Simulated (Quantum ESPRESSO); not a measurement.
## Electronic-structure run, with input and output: FeGe (part 4 of 4)

Continued. System: FeGe (P6/mmm, 6 atoms in the cell). Method: Kohn-Sham DFT of a periodic cell, LDA, GBRV 1.5 LDA, spin-polarised (Quantum ESPRESSO 7.5); cutoff 761.92 eV, 6×6×7 k-mesh, fermi-dirac of 0.05 eV, collinear spins. The structure derives from a Materials Project entry.

Geometry of the input (Å; fractional positions):
```
4.9976  0.0000  0.0000
-2.4988  4.3281  0.0000
0.0000  0.0000  4.1158
Ge 0.6667  0.3333  0.5000
Ge 0.3333  0.6667  0.5000
Ge 0.0000  0.0000  0.0000
Fe 0.0000  0.5000  0.0000
Fe 0.5000  0.5000  0.0000
Fe 0.5000  0.0000  0.0000
```

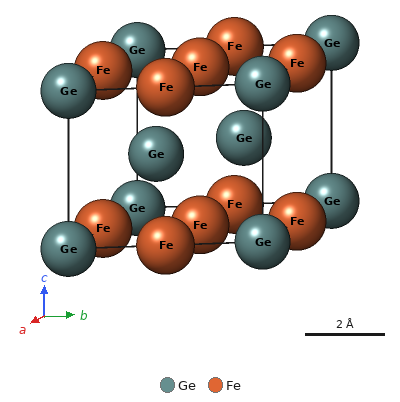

*The input geometry (spheres-only view of the cell of the calculation, seen slightly off an axis). An atom can appear more than once, as a periodic image.*

### Key numbers

| quantity | value |
| --- | --- |
| outcome | converged |
| space group (tolerance 0.01 Å) | P6/mmm (191) |
| electrons treated | 90 |
| free energy | −18915.3434 eV |
| Fermi energy | 13.710 eV |
| gap on the k-point mesh | none (metallic) |
| net moment of the cell | 4.17 μB |
| integrated absolute moment | 4.75 μB |
| pressure | −14.52 GPa |
| largest force (length of the vector) | under 0.001 eV/Å |
| wall time | 5.9 min (CPU time 12 min) |
| peak memory | 0.74 GiB |

### Remarks

The cell is under a tension of 14.5 GPa at this level, so it is not at its volume of zero pressure.

Hardware used: 2 MPI ranks of Intel Xeon Platinum 8488C (Sapphire Rapids). The host was shared with other jobs.
